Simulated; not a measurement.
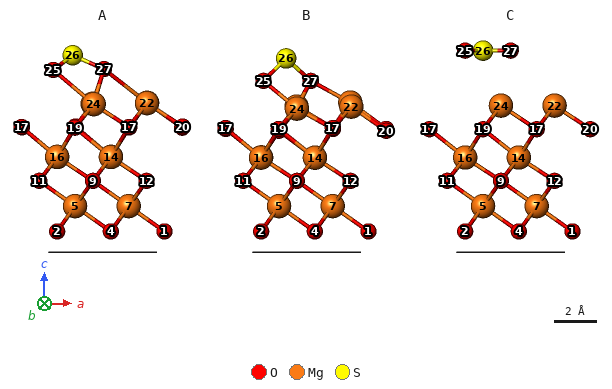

3 geometries from one constrained relaxation of a slab of composition Mg₁₂SO₁₄ (cut from the Fm-3m phase), in shuffled order. Style: ball-and-stick. Shown: the cell of the calculation, outlined in the plane, without the vacuum (origin shifted), along the b axis.

Case: 1 SO2 a cell, flat, over a hollow Mg-Mg-Mg site. The slab is the (1 1 1) face of MgO with SO2 on it. 12 atoms are held fixed.

The calculation used DFT PBE+D3(BJ), scalar-relativistic, plane waves, PAW. Settings: plane-wave cutoff 420 eV; k-point mesh 3 × 3 × 1; occupations gaussian; smearing width 0.05 eV; no spin polarisation; dipole correction; atoms relaxed in a fixed cell; force threshold 0.04 eV/Å; at most 100 steps.

Question: Order the frames from highest to lowest energy.

Answer: C, A, B. They are steps 0, 6, 14, at +5.355 eV per cell of the calculation, +1.093 eV per cell of the calculation relative to the last. An O atom moves most: 1.61 Å at 25° to the normal (−c side). By element the largest moves are O 1.61 Å, S 0.52 Å, Mg 0.15 Å. The cell doesn't change. Near-neighbour distances that change, for instance: Mg–O 3.448 → 2.043 Å, Mg–O 3.446 → 2.163 Å, Mg–O 3.150 → 2.043 Å, Mg–O 3.150 → 2.089 Å. New bonds form, among them: Mg–O (2.80 → 2.09 Å), Mg–O (3.15 → 2.04 Å), Mg–O (3.15 → 2.09 Å), Mg–O (3.15 → 2.16 Å). Among the angles between lasting bonds that change: O–S–O 120.0° → 101.0°, O–Mg–O 92.5° → 87.1°, O–Mg–O 92.5° → 97.8°. The energy falls by 5.355 eV per cell of the calculation in 14 geometry steps. The largest force component goes from 11 to 0.0079 eV/Å.

Limits of the set-up: the periodic images lie only 6.0 Å apart, so the values are limited by the cell's size.

Time and hardware: the PBE+D3(BJ) relaxation behind this (27 atoms in its input) took 6.4 min of wall time on 4 threads of Arm Neoverse V2, with a peak memory of 2 GiB. The command was `dft run input.yaml --threads 4 --pin off --max-ram 10240MiB --backend cpu --events-out ev --progress --plain --runs-dir out`. The host was shared with other jobs. The program was a development build.
